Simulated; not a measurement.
Take the following structure.

```cif
data_structure
_symmetry_space_group_name_H-M 'P 1'
_symmetry_Int_Tables_number 1
_cell_length_a 4.6135
_cell_length_b 4.6135
_cell_length_c 5.9031
_cell_angle_alpha 90.000
_cell_angle_beta 90.000
_cell_angle_gamma 90.000
_cell_volume 125.65
loop_
_atom_site_label
_atom_site_type_symbol
_atom_site_fract_x
_atom_site_fract_y
_atom_site_fract_z
_atom_site_occupancy
Ga1 Ga 0.00000 0.00000 0.00000 1
Sb1 Sb 0.50000 0.00000 0.25000 1
Ga2 Ga 0.50000 0.50000 0.50000 1
Sb2 Sb 0.00000 0.50000 0.75000 1
```

> Give a crystallographic description of this input.

The solid is GaSb. Space group: I-4m2 (No. 119). Lattice: body-centred tetragonal. Counting shared atoms by their share gives 2 Ga, 2 Sb, or 4 atoms. The neighbours of Ga are four Sb in a tetrahedral arrangement at 2.74 Å. Each Sb atom is coordinated by four Ga in a tetrahedral arrangement at 2.74 Å. The bonds build a three-dimensional framework.

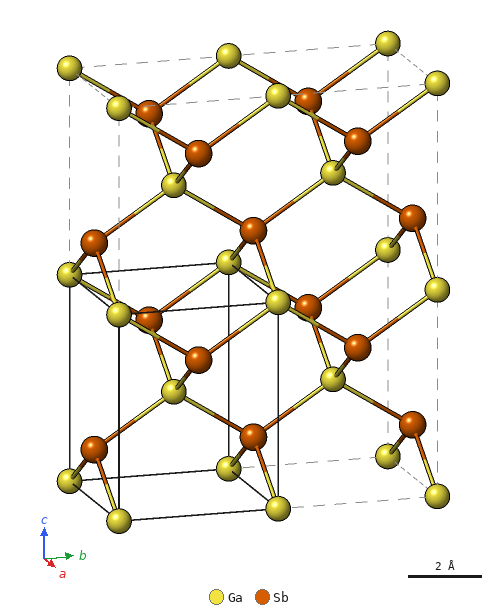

View slightly off an axis, drawn as a ball-and-stick model. Shown are 1×2×2 repeats of the conventional unit cell, one of them outlined in solid lines. Colours: gallium yellow, antimony orange.

Its origin is a structure as deposited in the Crystallography Open Database. The cell was then strained or its atoms displaced on purpose. It went into a calculation with the program.

The PBE single point behind this (2 atoms in its input) took 60 s on 2 threads of Intel Xeon at 2.5 GHz (Skylake/Cascade Lake), with a peak memory of 0.68 GiB. The command was `dft run input.yaml --threads 2 --pin off --max-ram 5120MiB --backend cpu --events-out ev --progress --plain --runs-dir out`. The host was shared, and the program was a development build.
